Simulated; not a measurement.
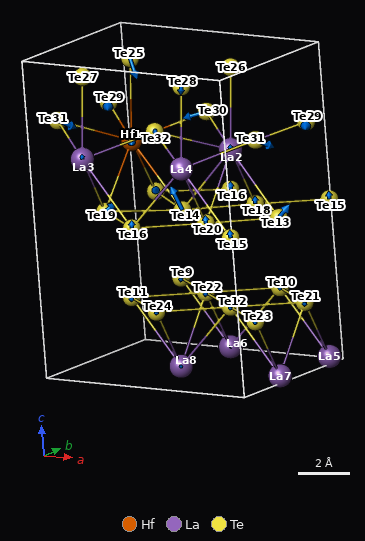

This is a relaxation of a defect cell of composition La$_{7}$HfTe$_{24}$. The starting structure is drawn; blue arrows show the displacements, 5 times their true length.

The picture is a ball-and-stick view of the cell of the calculation (origin shifted), seen slightly off an axis.

Atoms near the defect were shaken at random by about 0.05 Å in each direction, so part of the fall in energy undoes that.

Computed with an electronic-structure code, DFT PBEsol, scalar-relativistic, plane waves, PAW. Settings: plane-wave cutoff 420 eV; k-point mesh 3 × 3 × 2; occupations gaussian; smearing width 0.05 eV; mesh shifted by (0, 0, 0.5); no spin polarisation; atoms relaxed in a fixed cell; force threshold 0.03 eV/Å; at most 40 steps.

What happened in the run?

A Te atom moves most: 0.22 Å roughly along [−1 0 1]. By element the largest moves are Te 0.22 Å, Hf 0.08 Å, La 0.05 Å. The cell doesn't change. Near-neighbour distances that change, for instance: Hf–Te 3.445 → 3.186 Å, Hf–Te 3.317 → 3.063 Å, Hf–Te 3.266 → 3.063 Å, Te–Te 3.203 → 3.017 Å. Among the angles between lasting bonds that change: Hf–Te–La 82.3° → 88.3°, La–Te–La 145.2° → 140.0°, La–Te–La 107.5° → 102.4°. Over 4 accepted moves (5 points after the start) the energy falls by 0.747 eV per cell of the calculation. Largest force component: 1 eV/Å at the start, 0.0058 eV/Å at the end. 1 step only repeated the SCF at the same geometry.

Limits of the set-up: the cell has an odd number of electrons but was run without spin polarisation.

Cost: the PBEsol relaxation behind this (32 atoms in its input) took 4.7 min of wall time on 8 threads of Intel Xeon Platinum 8488C (Sapphire Rapids), with a peak memory of 9.6 GiB. The command was `dft run input.yaml --threads 8 --pin off --max-ram 14336MiB --backend cpu --events-out ev --progress --plain --runs-dir out`. The host was shared, and the program was a development build.
